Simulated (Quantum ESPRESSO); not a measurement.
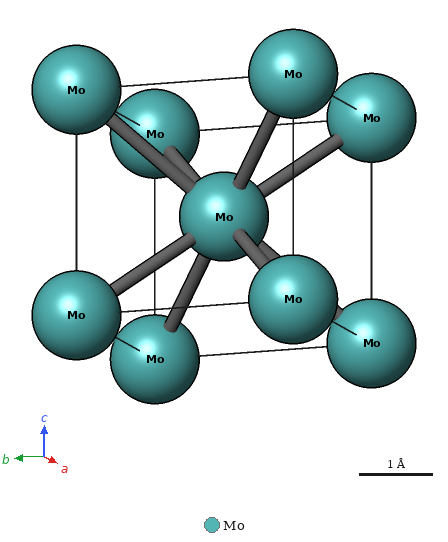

*The structure as given in the input (ball-and-stick view of the cell 2 times as large as that of the calculation, set on its symmetry axes, seen at an oblique angle). An atom can appear more than once, as a periodic image.*

**Run report: Mo, band-structure run (part 1 of 2)**

System: Mo (Im-3m, 1 atom in the cell).
Method: Kohn-Sham DFT of a periodic cell, PBE, PseudoDojo 0.4.1 SR PBE standard, no spin polarisation (Quantum ESPRESSO 7.5).

The structure derives from a Materials Project entry.

### Output
```
This program is part of the open-source Quantum ESPRESSO suite
     for quantum simulation of materials; please cite
         "P. Giannozzi et al., J. Phys.:Condens. Matter 21 395502 (2009);
         "P. Giannozzi et al., J. Phys.:Condens. Matter 29 465901 (2017);
         "P. Giannozzi et al., J. Chem. Phys. 152 154105 (2020);
          URL
     in publications or presentations arising from this work. More details at

     Message from routine setup:
     using ibrav=0 with symmetry is DISCOURAGED, use correct ibrav instead

     G-vector sticks info
     --------------------
     sticks:   dense  smooth     PW     G-vecs:    dense   smooth      PW
     Sum         645     645    229                10425    10425    2243

     Using Slab Decomposition

     bravais-lattice index     =            0
     lattice parameter (alat)  =       5.1840  a.u.
     unit-cell volume          =     107.2420 (a.u.)^3
     number of atoms/cell      =            1
     number of atomic types    =            1
     number of electrons       =        14.00
     number of Kohn-Sham states=           13
     kinetic-energy cutoff     =      80.0000  Ry
     charge density cutoff     =     320.0000  Ry
     scf convergence threshold =      2.0E-10
     mixing beta               =       0.5000
     number of iterations used =            8  plain     mixing
     Exchange-correlation= PBE
                           (   1   4   3   4   0   0   0)

     celldm(1)=   5.183968  celldm(2)=   0.000000  celldm(3)=   0.000000
     celldm(4)=   0.000000  celldm(5)=   0.000000  celldm(6)=   0.000000

     crystal axes: (cart. coord. in units of alat)
               a(1) = (  -0.577350   0.577350   0.577350 )
               a(2) = (   0.577350  -0.577350   0.577350 )
               a(3) = (   0.577350   0.577350  -0.577350 )

     reciprocal axes: (cart. coord. in units 2 pi/alat)
               b(1) = ( -0.000000  0.866025  0.866025 )
               b(2) = (  0.866025 -0.000000  0.866025 )
               b(3) = (  0.866025  0.866025  0.000000 )

     PseudoPot. # 1 for Mo read from file:
     Mo.upf
     Pseudo is Norm-conserving + core correction, Zval = 14.0
     Generated using ONCVPSP code by D. R. Hamann
     Using radial grid of 1640 points,  6 beta functions with:
                l(1) =   0
                l(2) =   0
                l(3) =   1
                l(4) =   1
                l(5) =   2
                l(6) =   2

     atomic species   valence    mass     pseudopotential
     Mo               14.00    95.95000     Mo( 1.00)

     48 Sym. Ops., with inversion, found

   Cartesian axes

     site n.     atom                  positions (alat units)
         1        Mo     tau(   1) = (   0.0000000   0.0000000   0.0000000  )

     number of k points=    72  Fermi-Dirac smearing, width (Ry)=  0.0037
                       cart. coord. in units 2pi/alat
        k(    1) = (   0.0000000   0.0000000   0.0000000), wk =   0.0011574
        k(    2) = (   0.0721688   0.0721688   0.0000000), wk =   0.0138889
        k(    3) = (   0.1443376   0.1443376   0.0000000), wk =   0.0138889
        k(    4) = (   0.2165064   0.2165064   0.0000000), wk =   0.0138889
        k(    5) = (   0.2886751   0.2886751   0.0000000), wk =   0.0138889
        k(    6) = (   0.3608439   0.3608439   0.0000000), wk =   0.0138889
        k(    7) = (  -0.4330127  -0.4330127   0.0000000), wk =   0.0069444
        k(    8) = (   0.1443376   0.0721688   0.0721688), wk =   0.0277778
        k(    9) = (   0.2165064   0.1443376   0.0721688), wk =   0.0555556
        k(   10) = (   0.2886751   0.2165064   0.0721688), wk =   0.0555556
        k(   11) = (   0.3608439   0.2886751   0.0721688), wk =   0.0555556
        k(   12) = (   0.4330127   0.3608439   0.0721688), wk =   0.0555556
        k(   13) = (   0.2886751   0.1443376   0.1443376), wk =   0.0277778
        k(   14) = (   0.3608439   0.2165064   0.1443376), wk =   0.0555556
        k(   15) = (   0.4330127   0.2886751   0.1443376), wk =   0.0555556
        k(   16) = (   0.5051815   0.3608439   0.1443376), wk =   0.0277778
        k(   17) = (   0.4330127   0.2165064   0.2165064), wk =   0.0277778
        k(   18) = (   0.5051815   0.2886751   0.2165064), wk =   0.0555556
        k(   19) = (   0.5773503   0.2886751   0.2886751), wk =   0.0092593
        k(   20) = (   0.1443376   0.1443376   0.1443376), wk =   0.0092593
        k(   21) = (   0.2165064   0.2165064   0.1443376), wk =   0.0277778
        k(   22) = (   0.2886751   0.2886751   0.1443376), wk =   0.0277778
        k(   23) = (   0.3608439   0.3608439   0.1443376), wk =   0.0277778
        k(   24) = (   0.4330127   0.4330127   0.1443376), wk =   0.0138889
        k(   25) = (  -0.0000000  -0.0000000   0.1443376), wk =   0.0069444
        k(   26) = (   0.2886751   0.2165064   0.2165064), wk =   0.0277778
        k(   27) = (   0.3608439   0.2886751   0.2165064), wk =   0.0555556
        k(   28) = (   0.4330127   0.3608439   0.2165064), wk =   0.0555556
        k(   29) = (   0.0000000  -0.0721688   0.2165064), wk =   0.0277778
        k(   30) = (   0.4330127   0.2886751   0.2886751), wk =   0.0277778
        k(   31) = (   0.5051815   0.3608439   0.2886751), wk =   0.0277778
        k(   32) = (   0.0000000  -0.1443376   0.2886751), wk =   0.0277778
        k(   33) = (   0.0721688  -0.0721688   0.2886751), wk =   0.0277778
        k(   34) = (  -0.0000000  -0.2165064   0.3608439), wk =   0.0277778
        k(   35) = (   0.0721688  -0.1443376   0.3608439), wk =   0.0555556
        k(   36) = (   0.0000000  -0.2886751   0.4330127), wk =   0.0277778
        k(   37) = (   0.0721688  -0.2165064   0.4330127), wk =   0.0555556
        k(   38) = (   0.1443376  -0.1443376   0.4330127), wk =   0.0277778
        k(   39) = (  -0.8660254  -0.3608439  -0.3608439), wk =   0.0138889
        k(   40) = (  -0.7938566  -0.2886751  -0.3608439), wk =   0.0555556
        k(   41) = (  -0.7216878  -0.2165064  -0.3608439), wk =   0.0555556
        k(   42) = (  -0.7216878  -0.2886751  -0.2886751), wk =   0.0277778
        k(   43) = (  -0.6495191  -0.2165064  -0.2886751), wk =   0.0277778
        k(   44) = (   0.2886751   0.2886751   0.2886751), wk =   0.0092593
        k(   45) = (   0.3608439   0.3608439   0.2886751), wk =   0.0277778
        k(   46) = (   0.4330127   0.4330127   0.2886751), wk =   0.0138889
        k(   47) = (   0.0000000   0.0000000   0.2886751), wk =   0.0069444
        k(   48) = (   0.4330127   0.3608439   0.3608439), wk =   0.0277778
        k(   49) = (   0.0000000  -0.0721688   0.3608439), wk =   0.0277778
        k(   50) = (  -0.0000000  -0.1443376   0.4330127), wk =   0.0277778
        k(   51) = (   0.0721688  -0.0721688   0.4330127), wk =   0.0277778
        k(   52) = (   0.0000000  -0.2165064   0.5051815), wk =   0.0277778
        k(   53) = (   0.0721688  -0.1443376   0.5051815), wk =   0.0555556
        k(   54) = (  -0.8660254  -0.2886751  -0.2886751), wk =   0.0138889
        k(   55) = (  -0.7938566  -0.2165064  -0.2886751), wk =   0.0555556
        k(   56) = (  -0.7216878  -0.1443376  -0.2886751), wk =   0.0277778
        k(   57) = (  -0.7216878  -0.2165064  -0.2165064), wk =   0.0277778
        k(   58) = (   0.4330127   0.4330127   0.4330127), wk =   0.0023148
        k(   59) = (   0.0000000   0.0000000   0.4330127), wk =   0.0069444
        k(   60) = (  -0.0000000  -0.0721688   0.5051815), wk =   0.0277778
        k(   61) = (   0.0000000  -0.1443376   0.5773503), wk =   0.0277778
        k(   62) = (   0.0721688  -0.0721688   0.5773503), wk =   0.0277778
        k(   63) = (  -0.8660254  -0.2165064  -0.2165064), wk =   0.0138889
        k(   64) = (  -0.7938566  -0.1443376  -0.2165064), wk =   0.0555556
        k(   65) = (  -0.7216878  -0.1443376  -0.1443376), wk =   0.0092593
        k(   66) = (  -0.0000000  -0.0000000   0.5773503), wk =   0.0069444
        k(   67) = (   0.0000000  -0.0721688   0.6495191), wk =   0.0277778
        k(   68) = (  -0.8660254  -0.1443376  -0.1443376), wk =   0.0138889
        k(   69) = (  -0.7938566  -0.0721688  -0.1443376), wk =   0.0277778
        k(   70) = (   0.0000000   0.0000000   0.7216878), wk =   0.0069444
        k(   71) = (  -0.8660254  -0.0721688  -0.0721688), wk =   0.0138889
        k(   72) = (  -0.8660254  -0.8660254  -0.8660254), wk =   0.0011574

     Dense  grid:    10425 G-vectors     FFT dimensions: (  30,  30,  30)

     Initial potential from superposition of free atoms

     starting charge      13.9986, renormalised to      14.0000
     Starting wfcs are   10 randomized atomic wfcs +    3 random wfcs

     Self-consistent Calculation

     iteration #  1     ecut=    80.00 Ry     beta= 0.50
     Davidson diagonalization with overlap
     ethr =  1.00E-02,  avg # of iterations =  3.8

     Threshold (ethr) on eigenvalues was too large:
     Diagonalizing with lowered threshold

     Davidson diagonalization with overlap
     ethr =  9.08E-04,  avg # of iterations =  1.2

     total energy              =    -140.53881512 Ry
     estimated scf accuracy    <       0.12873794 Ry

     iteration #  2     ecut=    80.00 Ry     beta= 0.50
     Davidson diagonalization with overlap
     ethr =  9.20E-04,  avg # of iterations =  1.9

     total energy              =    -140.55755985 Ry
     estimated scf accuracy    <       0.00415128 Ry

     iteration #  3     ecut=    80.00 Ry     beta= 0.50
     Davidson diagonalization with overlap
     ethr =  2.97E-05,  avg # of iterations =  2.2

     total energy              =    -140.55771889 Ry
     estimated scf accuracy    <       0.00071472 Ry

     iteration #  4     ecut=    80.00 Ry     beta= 0.50
     Davidson diagonalization with overlap
     ethr =  5.11E-06,  avg # of iterations =  1.5

     total energy              =    -140.55773762 Ry
     estimated scf accuracy    <       0.00000322 Ry

     iteration #  5     ecut=    80.00 Ry     beta= 0.50
     Davidson diagonalization with overlap
     ethr =  2.30E-08,  avg # of iterations =  2.2

     total energy              =    -140.55773901 Ry
     estimated scf accuracy    <       0.00000021 Ry

     iteration #  6     ecut=    80.00 Ry     beta= 0.50
     Davidson diagonalization with overlap
     ethr =  1.53E-09,  avg # of iterations =  1.9

     total energy              =    -140.55773904 Ry
     estimated scf accuracy    <          3.8E-09 Ry

     iteration #  7     ecut=    80.00 Ry     beta= 0.50
     Davidson diagonalization with overlap
     ethr =  2.74E-11,  avg # of iterations =  2.1

     total energy              =    -140.55773904 Ry
     estimated scf accuracy    <          2.9E-10 Ry

     iteration #  8     ecut=    80.00 Ry     beta= 0.50
     Davidson diagonalization with overlap
     ethr =  2.08E-12,  avg # of iterations =  1.7

     End of self-consistent calculation

          k = 0.0000 0.0000 0.0000 (  1289 PWs)   bands (ev):

   -40.3265 -13.6260 -13.6260 -13.6260  13.7888  19.6353  19.6353  19.6353
    22.5927  22.5927  35.8674  35.8674  35.8674

          k = 0.0722 0.0722 0.0000 (  1292 PWs)   bands (ev):

   -40.3103 -13.7208 -13.6554 -13.6266  14.0869  19.4696  19.6045  19.9168
    22.3637  22.5989  36.0754  36.3673  36.4093

          k = 0.1443 0.1443 0.0000 (  1302 PWs)   bands (ev):

   -40.2657 -13.9752 -13.7349 -13.6285  14.8764  19.0479  19.4589  20.7347
    22.0398  22.6390  36.3494  37.3423  37.7770

          k = 0.2165 0.2165 0.0000 (  1312 PWs)   bands (ev):

   -40.2043 -14.3121 -13.8418 -13.6310  15.7435  18.5308  19.4273  22.0016
    22.0776  22.7515  35.7748  36.9648  39.8830

          k = 0.2887 0.2887 0.0000 (  1310 PWs)   bands (ev):

   -40.1422 -14.6380 -13.9469 -13.6337  16.0162  18.0665  20.2433  22.3901
    22.9402  23.5355  34.4805  35.1280  41.6490

          k = 0.3608 0.3608 0.0000 (  1296 PWs)   bands (ev):

   -40.0963 -14.8703 -14.0226 -13.6357  15.8478  17.7534  21.6294  22.6791
    23.1383  24.9593  33.2016  33.3834  39.1624

          k =-0.4330-0.4330 0.0000 (  1312 PWs)   bands (ev):

   -40.0794 -14.9542 -14.0501 -13.6364  15.7433  17.6437  22.5205  22.6139
    23.2265  25.5923  32.3388  32.9681  38.1676

          k = 0.1443 0.0722 0.0722 (  1306 PWs)   bands (ev):

   -40.2799 -13.8957 -13.6877 -13.6497  14.6388  19.2619  19.3755  20.5230
    22.0299  22.6801  36.4744  37.0817  37.2198

          k = 0.2165 0.1443 0.0722 (  1308 PWs)   bands (ev):

   -40.2269 -14.1796 -13.7836 -13.6609  15.5366  18.8061  19.1371  21.6352
    21.8389  22.8423  36.5331  37.3316  38.4931

          k = 0.2887 0.2165 0.0722 (  1305 PWs)   bands (ev):

   -40.1650 -14.4934 -13.9049 -13.6659  16.1863  18.3118  19.3669  22.0113
    23.0008  23.1871  35.3111  36.1966  40.3936

          k = 0.3608 0.2887 0.0722 (  1300 PWs)   bands (ev):

   -40.1109 -14.7568 -14.0100 -13.6695  16.1578  17.9350  20.4239  22.4022
    23.2397  24.7844  33.8075  34.3860  39.4328

          k = 0.4330 0.3608 0.0722 (  1298 PWs)   bands (ev):

   -40.0795 -14.9058 -14.0702 -13.6715  15.9750  17.7343  21.4318  22.5515
    23.5903  25.9782  32.3920  33.4321  37.9410

          k = 0.2887 0.1443 0.1443 (  1308 PWs)   bands (ev):

   -40.1734 -14.4236 -13.8784 -13.7070  16.3714  18.5450  18.7503  21.7503
    23.0025  23.2609  35.9928  36.7515  39.2043

          k = 0.3608 0.2165 0.1443 (  1301 PWs)   bands (ev):

   -40.1194 -14.6415 -14.0179 -13.7282  16.7373  18.1492  19.1785  22.0032
    23.2860  24.9784  34.3902  35.6600  38.8810

          k = 0.4330 0.2887 0.1443 (  1293 PWs)   bands (ev):

   -40.0796 -14.7895 -14.1343 -13.7375  16.5819  17.9362  20.0249  22.3632
    23.4926  26.7264  32.6476  34.3345  37.5292

          k = 0.5052 0.3608 0.1443 (  1292 PWs)   bands (ev):

   -40.0650 -14.8416 -14.1788 -13.7402  16.4754  17.8692  20.4229  22.4597
    23.7078  27.5991  31.6831  33.8200  37.0497

          k = 0.4330 0.2165 0.2165 (  1289 PWs)   bands (ev):

   -40.0797 -14.7136 -14.1879 -13.7666  17.0546  18.0594  19.2552  22.2500
    23.3834  27.0607  32.9066  34.6160  37.6349

          k = 0.5052 0.2887 0.2165 (  1287 PWs)   bands (ev):

   -40.0567 -14.7157 -14.3326 -13.7818  17.0540  18.1202  19.3994  22.5899
    23.4271  28.9562  31.4573  33.2505  37.5910

          k = 0.5774 0.2887 0.2887 (  1265 PWs)   bands (ev):

   -40.0482 -14.5488 -14.5488 -13.7950  17.2298  18.6719  18.6719  23.0595
    23.0595  30.9112  31.2245  31.2245  38.3178

          k = 0.1443 0.1443 0.1443 (  1304 PWs)   bands (ev):

   -40.2402 -14.1393 -13.6950 -13.6950  15.3689  18.8797  18.8797  21.6616
    22.3797  22.3797  37.0808  37.3421  37.3421

          k = 0.2165 0.2165 0.1443 (  1311 PWs)   bands (ev):

   -40.1855 -14.4077 -13.8150 -13.7049  16.2883  18.3755  18.6455  22.3105
    22.7070  23.1875  36.3245  36.7726  38.5607

          k = 0.2887 0.2887 0.1443 (  1301 PWs)   bands (ev):

   -40.1303 -14.6461 -13.9583 -13.7150  16.6160  17.9740  19.2885  22.4904
    22.9777  24.9243  34.9200  34.9370  38.6341

          k = 0.3608 0.3608 0.1443 (  1298 PWs)   bands (ev):

   -40.0896 -14.8090 -14.0707 -13.7224  16.4188  17.7207  20.5707  22.7055
    23.1777  26.4925  32.7776  33.8692  37.3213

          k = 0.4330 0.4330 0.1443 (  1294 PWs)   bands (ev):

   -40.0746 -14.8668 -14.1129 -13.7251  16.3062  17.6345  21.2461  22.7742
    23.2559  27.1956  31.7987  33.4756  36.7994

          k =-0.0000-0.0000 0.1443 (  1297 PWs)   bands (ev):

   -40.2944 -13.7536 -13.6851 -13.6851  14.3772  19.6117  19.6117  19.8995
    21.8484  22.8612  36.4521  36.8438  36.8438

          k = 0.2887 0.2165 0.2165 (  1304 PWs)   bands (ev):

   -40.1374 -14.5954 -13.9081 -13.7743  17.0945  18.1414  18.3390  22.4787
    22.9649  25.0277  35.3625  35.8767  37.6781

          k = 0.3608 0.2887 0.2165 (  1294 PWs)   bands (ev):

   -40.0955 -14.7097 -14.0665 -13.8044  17.1205  17.8917  19.1833  22.6813
    23.1951  26.9064  33.3717  34.6097  36.2885
```

Time and hardware: the PBE band structure behind this took 23 s of wall time on one thread of Arm Neoverse V1. The host was shared with other jobs.
